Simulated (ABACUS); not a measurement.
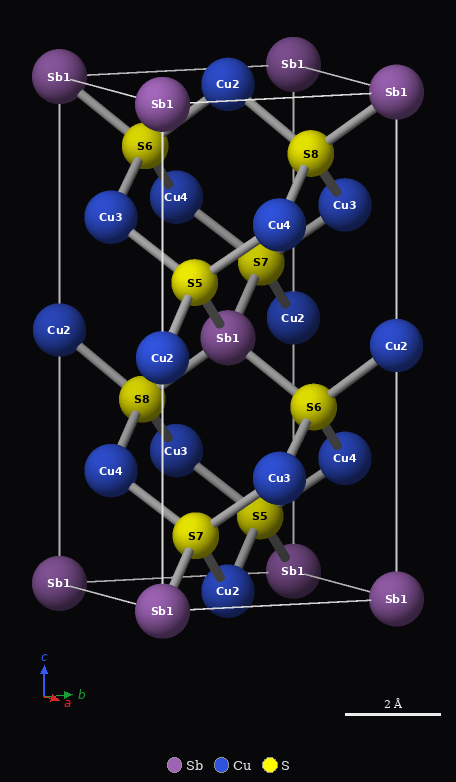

Figure 1. The structure (ball-and-stick view of the cell 2 times as large as that of the calculation, set on its symmetry axes, seen slightly off an axis; atoms are numbered from 1 in the order of the input). Near neighbours in the crystal (not all of them lie inside the picture): Sb has 4 S at 2.38 Å; Cu has 4 S at 2.31 to 2.33 Å; S has 3 Cu at 2.31 to 2.33 Å and 1 Sb at 2.38 Å.

## Single-point calculation of Cu$_{3}$SbS$_{4}$ (part 1 of 3)

- system: Cu$_{3}$SbS$_{4}$ (I-42m, 8 atoms in the cell)
- method: Kohn-Sham DFT of a periodic cell, PBE, PseudoDojo NC SR 0.4.1 PBE standard, no spin polarisation (ABACUS 3.10.1)

The structure derives from an entry of the Crystallography Open Database.

Input file
```
INPUT_PARAMETERS
suffix              Cu3SbS4
calculation         scf
basis_type          pw
pseudo_dir          ./
symmetry            1
dft_functional      pbe
ecutwfc             92
pseudo_rcut         7
nspin               1
nbands              58
ks_solver           dav
smearing_method     fd
smearing_sigma      0.00367493
scf_thr             1e-08
scf_nmax            100
mixing_type         broyden
mixing_beta         0.7
cal_force           1
cal_stress          1
kpar                4
```

File STRU
```
ATOMIC_SPECIES
Sb 121.7600 Sb.upf
Cu 63.5460 Cu.upf
S 32.0600 S.upf

LATTICE_CONSTANT
1.8897261246

LATTICE_VECTORS
-2.6955500000 2.6955500000 5.3816500000
2.6955500000 -2.6955500000 5.3816500000
2.6955500000 2.6955500000 -5.3816500000

ATOMIC_POSITIONS
Direct

Sb
0.0
1
0.0000000000 0.0000000000 0.0000000000 1 1 1

Cu
0.0
3
0.5000000000 0.5000000000 0.0000000000 1 1 1
0.7500000000 0.2500000000 0.5000000000 1 1 1
0.2500000000 0.7500000000 0.5000000000 1 1 1

S
0.0
4
0.8746900000 0.3831500000 0.0000000000 1 1 1
0.1253100000 0.1253100000 0.5084600000 1 1 1
0.3831500000 0.8746900000 0.0000000000 1 1 1
0.6168500000 0.6168500000 0.4915400000 1 1 1
```

File KPT
```
K_POINTS
0
Gamma
7 7 7 0 0 0
```

Launched with:
```bash
OMP_NUM_THREADS=1 mpirun -np 4 abacus > log
```

What the program printed
```
ABACUS v3.10.1

               Atomic-orbital Based Ab-initio Computation at UStc

 ------------------------------------------------------------------------------------

 READING GENERAL INFORMATION
                           global_out_dir = OUT.Cu3SbS4/
                           global_in_card = INPUT
                               pseudo_dir = ./
                              orbital_dir =
                                    DSIZE = 4
                                    GSIZE = 1

 READING UNITCELL INFORMATION
                                    ntype = 3
                  lattice constant (Bohr) = 1.88973
              lattice constant (Angstrom) = 1

 READING ATOM TYPE 1
                               atom label = Sb
                      L=0, number of zeta = 1
                      L=1, number of zeta = 1
                      L=2, number of zeta = 1
             number of atom for this type = 1

 READING ATOM TYPE 2
                               atom label = Cu
                      L=0, number of zeta = 1
                      L=1, number of zeta = 1
                      L=2, number of zeta = 1
             number of atom for this type = 3

 READING ATOM TYPE 3
                               atom label = S
                      L=0, number of zeta = 1
                      L=1, number of zeta = 1
                      L=2, number of zeta = 1
             number of atom for this type = 4

                        TOTAL ATOM NUMBER = 8
DIRECT COORDINATES
    atom                   x                   y                   z     mag                  vx                  vy                  vz
taud_Sb1            0.0000000000        0.0000000000        0.0000000000  0.0000        0.0000000000        0.0000000000        0.0000000000
taud_Cu1            0.5000000000        0.5000000000        0.0000000000  0.0000        0.0000000000        0.0000000000        0.0000000000
taud_Cu2            0.7500000000        0.2500000000        0.5000000000  0.0000        0.0000000000        0.0000000000        0.0000000000
taud_Cu3            0.2500000000        0.7500000000        0.5000000000  0.0000        0.0000000000        0.0000000000        0.0000000000
taud_S1            0.8746900000        0.3831500000        0.0000000000  0.0000        0.0000000000        0.0000000000        0.0000000000
taud_S2            0.1253100000        0.1253100000        0.5084600000  0.0000        0.0000000000        0.0000000000        0.0000000000
taud_S3            0.3831500000        0.8746900000        0.0000000000  0.0000        0.0000000000        0.0000000000        0.0000000000
taud_S4            0.6168500000        0.6168500000        0.4915400000  0.0000        0.0000000000        0.0000000000        0.0000000000

                          Volume (Bohr^3) = 1055.52
                             Volume (A^3) = 156.412

 Lattice vectors: (Cartesian coordinate: in unit of a_0)
             -2.69555            +2.69555            +5.38165
             +2.69555            -2.69555            +5.38165
             +2.69555            +2.69555            -5.38165
 Reciprocal vectors: (Cartesian coordinate: in unit of 2 pi/a_0)
                   +0           +0.185491          +0.0929083
            +0.185491                  +0          +0.0929083
            +0.185491           +0.185491                  +0
 The esolver type has been set to : ksdft_pw

                PAO radial cut off (Bohr) = 7

 Read in pseudopotential file is Sb.upf
                     pseudopotential type = NC
          exchange-correlation functional = PBE
                 nonlocal core correction = 1
                        valence electrons = 15
                                     lmax = 2
                           number of zeta = 3
                     number of projectors = 6
                           L of projector = 0
                           L of projector = 0
                           L of projector = 1
                           L of projector = 1
                           L of projector = 2
                           L of projector = 2
                PAO radial cut off (Bohr) = 7

 Read in pseudopotential file is Cu.upf
                     pseudopotential type = NC
          exchange-correlation functional = PBE
                 nonlocal core correction = 1
                        valence electrons = 19
                                     lmax = 2
                           number of zeta = 4
                     number of projectors = 6
                           L of projector = 0
                           L of projector = 0
                           L of projector = 1
                           L of projector = 1
                           L of projector = 2
                           L of projector = 2
                PAO radial cut off (Bohr) = 7

 Read in pseudopotential file is S.upf
                     pseudopotential type = NC
          exchange-correlation functional = PBE
                 nonlocal core correction = 1
                        valence electrons = 6
                                     lmax = 2
                           number of zeta = 2
                     number of projectors = 6
                           L of projector = 0
                           L of projector = 0
                           L of projector = 1
                           L of projector = 1
                           L of projector = 2
                           L of projector = 2
     initial pseudo atomic orbital number = 55

 SETUP THE ELECTRONS NUMBER
            electron number of element Sb = 15
      total electron number of element Sb = 15
            electron number of element Cu = 19
      total electron number of element Cu = 57
             electron number of element S = 6
       total electron number of element S = 24
            AUTOSET number of electrons:  = 96
                           occupied bands = 48
                                   NBANDS = 58
                                   NLOCAL = 72

%%%%%%%%%%%%%%%%%%%%%%%%%%%%%%%%%%%%%%%%%%%%%%%%%%%%%%%%%%%%%%%%%%%%%%%%%%%%%%%%%%%%%%%%%%%%%%%%%%%%%%%%%%
 Warning: the number of valence electrons in pseudopotential > 5 for Sb: [Kr] 4d10 5s2 5p3
 Warning: the number of valence electrons in pseudopotential > 11 for Cu: [Ar] 3d10 4s1
 Pseudopotentials with additional electrons can yield (more) accurate outcomes, but may be less efficient.
 If you're confident that your chosen pseudopotential is appropriate, you can safely ignore this warning.
%%%%%%%%%%%%%%%%%%%%%%%%%%%%%%%%%%%%%%%%%%%%%%%%%%%%%%%%%%%%%%%%%%%%%%%%%%%%%%%%%%%%%%%%%%%%%%%%%%%%%%%%%%

 SETUP THE PLANE WAVE BASIS
 energy cutoff for charge/potential (unit:Ry) = 368
            fft grid for charge/potential = [ 80, 80, 80 ]
                        fft grid division = [ 1, 1, 1 ]
        big fft grid for charge/potential = [ 80, 80, 80 ]
                                     nbxx = 512000
                                     nrxx = 512000

 SETUP PLANE WAVES FOR CHARGE/POTENTIAL
                    number of plane waves = 125767
                         number of sticks = 4285

 PARALLEL PW FOR CHARGE/POTENTIAL
     PROC   COLUMNS(POT)             PW
        1           4285         125767
 --------------- sum -------------------
        1           4285         125767
                            number of |g| = 6931
                                  max |g| = 33.2852
                                  min |g| = 0

----------- Double Check Mixing Parameters Begin ------------
mixing_type: broyden
mixing_beta: 0.7
mixing_gg0: 1
mixing_gg0_min: 0.1
mixing_ndim: 8
----------- Double Check Mixing Parameters End ------------

 LATTICE VECTORS: (CARTESIAN COORDINATE: IN UNIT OF A0)
             -2.69555            +2.69555            +5.38165
             +2.69555            -2.69555            +5.38165
             +2.69555            +2.69555            -5.38165
                       right hand lattice = 1
                                   NORM_A = 6.59501
                                   NORM_B = 6.59501
                                   NORM_C = 6.59501
                           ALPHA (DEGREE) = 131.75
                           BETA  (DEGREE) = 131.75
                           GAMMA (DEGREE) = 70.6236

 The lattice vectors have been changed (STRU_SIMPLE.cif)

(for optimal symmetric configuration:)
                             BRAVAIS TYPE = 6
                     BRAVAIS LATTICE NAME = 06. Tetrogonal I (body-centered)
                                    ibrav = 6
                                    IBRAV = 6
                                  BRAVAIS = BODY CENTERED TETROGONAL CELL
                       LATTICE CONSTANT A = 5.3911
                                C/A RATIO = 1.99649
Original cell was already a primitive cell.
                        ROTATION MATRICES = 16
              PURE POINT GROUP OPERATIONS = 8
                   SPACE GROUP OPERATIONS = 8
                                       C2 = 3
                                       C3 = 0
                                       C4 = 0
                                       C6 = 0
                                       S1 = 2
                                       S3 = 0
                                       S4 = 2
                                       S6 = 0
                              POINT GROUP = D_2d
                                       C2 = 3
                                       C3 = 0
                                       C4 = 0
                                       C6 = 0
                                       S1 = 2
                                       S3 = 0
                                       S4 = 2
                                       S6 = 0
               POINT GROUP IN SPACE GROUP = D_2d

 SETUP K-POINTS
                                    nspin = 1
                   Input type of k points = Monkhorst-Pack(Gamma)
                                   nkstot = 343
                       right hand lattice = 1
(for reciprocal lattice: )
                             BRAVAIS TYPE = 6
                     BRAVAIS LATTICE NAME = 06. Tetrogonal I (body-centered)
                                    ibrav = 6
                       right hand lattice = 1
(for k-lattice: )
                             BRAVAIS TYPE = 6
                     BRAVAIS LATTICE NAME = 06. Tetrogonal I (body-centered)
                                    ibrav = 6
                       right hand lattice = 1
                        ROTATION MATRICES = 16
                               nkstot_ibz = 40
K-POINTS REDUCTION ACCORDING TO SYMMETRY
     IBZ    DIRECT_X    DIRECT_Y    DIRECT_Z  WEIGHT  ibz2bz
       1  0.00000000  0.00000000  0.00000000  0.0029       0
       2 -0.14285714  0.00000000  0.14285714  0.0233       1
       3 -0.28571429  0.00000000  0.28571429  0.0233       2
       4 -0.42857143  0.00000000  0.42857143  0.0233       3
       5 -0.14285714 -0.14285714  0.28571429  0.0233       8
       6 -0.14285714 -0.28571429  0.42857143  0.0466       9
       7  0.42857143  0.14285714  0.42857143  0.0466      10
       8 -0.14285714  0.42857143 -0.28571429  0.0466      11
       9 -0.14285714  0.28571429 -0.14285714  0.0466      12
      10 -0.14285714  0.14285714  0.00000000  0.0117      13
      11  0.28571429  0.28571429  0.42857143  0.0233      16
      12  0.42857143  0.28571429  0.28571429  0.0466      17
      13 -0.28571429  0.42857143 -0.14285714  0.0466      18
      14 -0.28571429  0.28571429  0.00000000  0.0117      19
      15  0.42857143  0.42857143  0.14285714  0.0233      24
      16 -0.42857143  0.42857143  0.00000000  0.0117      25
      17 -0.14285714 -0.14285714  0.42857143  0.0233      57
      18  0.42857143  0.14285714  0.28571429  0.0466      58
      19 -0.14285714  0.14285714  0.14285714  0.0117      62
      20  0.28571429  0.28571429  0.28571429  0.0233      65
      21  0.42857143  0.28571429  0.14285714  0.0233      66
      22 -0.28571429  0.28571429  0.14285714  0.0233      68
      23 -0.28571429  0.14285714  0.28571429  0.0233      69
      24 -0.42857143  0.42857143  0.14285714  0.0233      74
      25 -0.42857143  0.28571429  0.28571429  0.0466      75
      26 -0.42857143  0.14285714  0.42857143  0.0233      76
      27  0.42857143  0.42857143  0.28571429  0.0233      81
      28  0.42857143  0.28571429  0.42857143  0.0466      82
      29  0.42857143  0.14285714 -0.42857143  0.0233      83
      30  0.28571429  0.28571429 -0.42857143  0.0233      89
[... 10 further k points ...]

                               nkstot now = 40
[... K-POINTS DIRECT COORDINATES: 40 rows ...]

           k-point number in this process = 10
       minimum distributed K point number = 10
[... stars of the k points ...]

[... K-POINTS CARTESIAN COORDINATES: 10 rows ...]

[... K-POINTS DIRECT COORDINATES: 10 rows ...]

 SETUP PLANE WAVES FOR WAVE FUNCTIONS
     energy cutoff for wavefunc (unit:Ry) = 92
              fft grid for wave functions = [ 80, 80, 80 ]
                    number of plane waves = 19253
                         number of sticks = 1227

 PARALLEL PW FOR WAVE FUNCTIONS
     PROC   COLUMNS(POT)             PW
        1           1227          19253
 --------------- sum -------------------
        1           1227          19253
```

The PBE single point behind this (8 atoms in its input) needed 6.8 min of wall time on 4 MPI ranks of Intel Xeon 6975P-C (Granite Rapids). The host was shared, so the time is rough.
